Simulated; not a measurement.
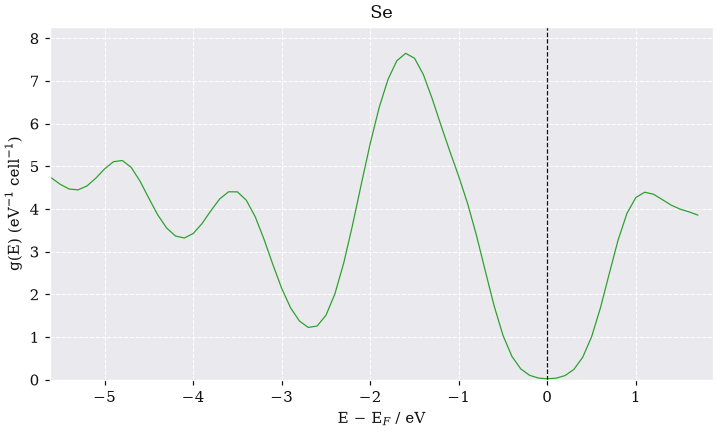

Describe the figure.

Density of states of Se, space group R-3 (No. 148), 6 atoms in the primitive cell, relaxed with r2SCAN+rVV10 (a = 11.249 Å, c = 4.466 Å (hexagonal axes)). Level of theory: PBE, built-in PAW set, no spin polarisation, no spin-orbit coupling, 6×6×6 k mesh, 420 eV cutoff, Fermi-Dirac smearing of 0.02 eV. Energies are counted from the Fermi level. The DOS curve is built from the levels of the k mesh with Gaussians 0.55 eV wide, which also blur the band edges; ripples of that width can come from the mesh.

There is a gap; over the k points computed it is 1.24 eV (indirect; the smallest direct gap on the k mesh is 1.44 eV). Within the window shown, the tallest peak of the filled states lies 1.0 eV under the valence-band top, at about 7.6 states per eV and cell.

Spin-orbit coupling is left out, which matters for Se. LDA, GGA and most meta-GGA functionals understate gaps. The cell comes from a database of computed structures, and whether it is the stable form of this composition wasn't checked.

The PBE band structure behind this (6 atoms in its input) needed 10 s (wall time) on 4 threads of Arm Neoverse V1. The command was `dft run input.yaml --threads 4 --pin off --max-ram 5529MiB --backend cpu --events-out ev --progress --plain --runs-dir out`. The host was shared with other jobs. The program was a development build.
